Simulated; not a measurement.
System: zincblende AlAs, space group F-43m, 2 atoms in the primitive cell, relaxed with r2SCAN; cubic a = 5.678 Å. Starting point: PBE, built-in PAW set, no spin polarisation, no spin-orbit coupling, 6×6×6 k mesh, 420 eV cutoff, fixed occupations. Many-body step: G0W0 with empty bands 136, screening cutoff 120 eV and frequency treatment contour deformation.

In PBE the smallest gap over these k points is 1.46 eV, with direct gaps of 1.98 eV at Γ, 2.93 eV at L and 3.60 eV at X.

Q: What does G0W0 give?

A: Over the k points that were corrected, the smallest gap goes from 1.46 eV in PBE (Γ to X) to 2.09 eV in G0W0 (Γ to X), a change of +0.63 eV (+43 %). Counted from the valence top, the lowest empty level moves by +1.00 eV at Γ, +0.86 eV at L and +0.63 eV at X; over the 9 points that were corrected the shifts run from +0.63 to +1.00 eV: a spread of 0.37 eV on a mean of 0.83 eV, so one scissor shift doesn't describe this level. Only two empty levels a point were corrected, so a higher one could drop under them. The top filled level also moves against the valence top, by −0.09 eV at X. Down to 2.1 eV under the top, the filled levels drop by about 0.04 eV more for each eV of depth, so the valence band is stretched by about 4 %.

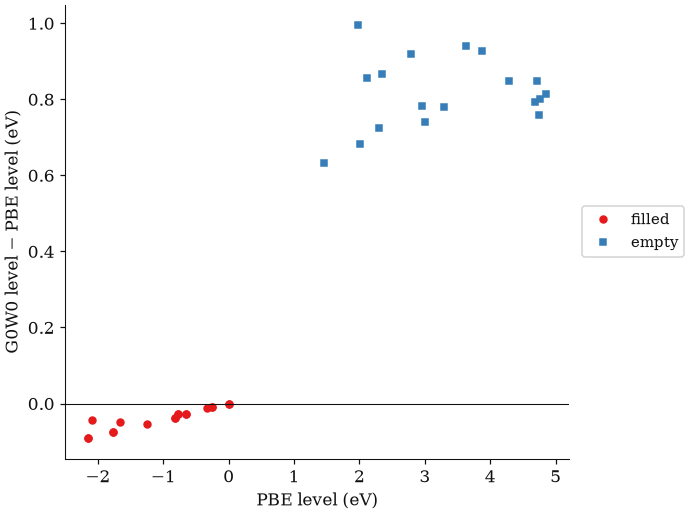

Change of each level from PBE to G0W0 against its PBE energy, both sets counted from their own valence top.

```csv
k point,PBE direct gap (eV),G0W0 direct gap (eV)
Γ,1.98,2.98
L,2.93,3.82
X,3.60,4.33
```

Spin-orbit coupling is left out, which matters for As. The k mesh is thin for GW. Bands, cutoffs and mesh are finite, so these values aren't at the basis limit.

Cost: the run behind this (2 atoms in its input) needed 4 s (wall time) on one NVIDIA H100 GPU, with 4 threads of AMD EPYC 7R13 (Zen 3). The host was shared with other jobs. The program was a development build.
